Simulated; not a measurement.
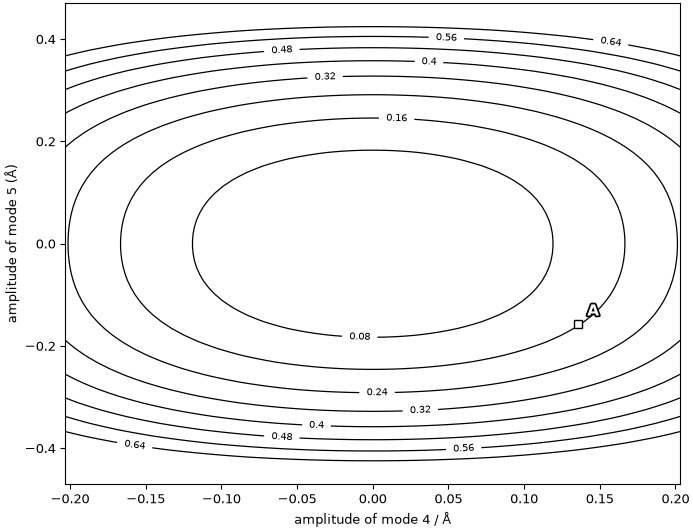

HfO2 (P4_2/mnm, No. 136; 6 atoms in the cell). 
- The energy is mapped over two normal modes frozen in (zone-centre modes of the 6-atom cell of this scan).
- First axis: amplitude of mode 4 (90 cm⁻¹), largest displacement. Second axis: amplitude of mode 5 (132 cm⁻¹), largest displacement.
- Nothing is relaxed (the cell and all other modes fixed).
- The grid has 7 × 7 points; 16 points were computed and 33 follow by symmetry.
- Points are written as (first, second).
- All energies are given in eV per cell relative to the lowest grid point.
- The calculation used DFT PBE, scalar-relativistic, plane waves, PAW. Settings: cutoff 520 eV, k-mesh 6×6×8 in the order of the run's cell vectors, gaussian smearing 0.05 eV, no spin polarisation.

The picture shows contour lines labelled in eV (none above 0.64), the point A. Between grid points the surface is interpolated.

**Which way does the force act at A, and how strong is it?**

A, at (0.135 Å, −0.157 Å), is not a stationary point. The computed force is 1.5 eV for each Å towards smaller values of the first coordinate and 0.74 eV for each Å towards larger values of the second coordinate.

PAW datasets: the set soft_1.

Time and hardware: the run behind this (6 atoms in its input) needed 9.3 min of wall time on 2 threads of Arm Neoverse N1. Launch command: `dft run input.yaml --threads 2 --pin off --max-ram 4096MiB --backend cpu --events-out ev --progress --plain --runs-dir out`. The host was shared, so the time is rough. The program was a development build.
